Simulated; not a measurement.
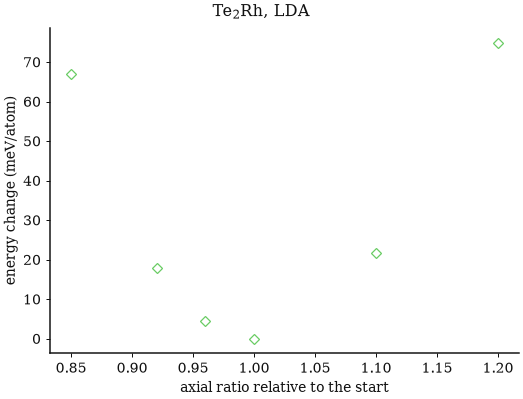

The plot gives the computed energy change against relative axial ratio for Te₂Rh, space group P-3m1 (No. 164).

The given structure:
```
CELL_PARAMETERS angstrom
3.92000 0.00000 0.00000
-1.96000 3.39482 0.00000
0.00000 0.00000 5.41000
ATOMIC_POSITIONS crystal
Te 0.33333 0.66667 0.25000
Te 0.66667 0.33333 0.75000
Rh 0.00000 0.00000 0.00000
```

How it was computed, with an electronic-structure code: deformation of a crystal at fixed volume, lengths along the axis scaled against those across it, fractional coordinates fixed, by plane-wave density functional theory with PAW datasets, free energies less that of the undisturbed cell, pressure positive in compression; scalar-relativistic. Level: LDA, no spin polarisation.

```csv
setting,value
wave cutoff,420 eV
k mesh,15×15×10
occupations,Gaussian
smearing width,0.15 eV
k shift,"(0, 0, 0) (mesh steps)"
start,as given
path,axial
axis direction,"(0, 0, 1) (Cartesian unit vector)"
```

From this curve and the settings, what does the calculation give for the pressure at the same points?

The pressure rises from −5.732 GPa at relative axial ratio 0.85 to 0.076 GPa at 1.20.

```tsv
axial ratio relative to the start	pressure (GPa)
0.85	-5.732
0.92	-4.421
0.96	-3.670
1.00	-2.932
1.10	-1.236
1.20	0.076
```

Caveats: reference crystal is not relaxed; the atomic fractions, and in a volume scan the shape, are frozen while scaling, which makes layered, chain and framework solids too stiff.

Run times: 6 of the runs behind this (LDA single point; inputs of 3 atoms) took 13 to 18 s of wall time each (median 14 s), on one thread (processor not recorded). The program was a development build.
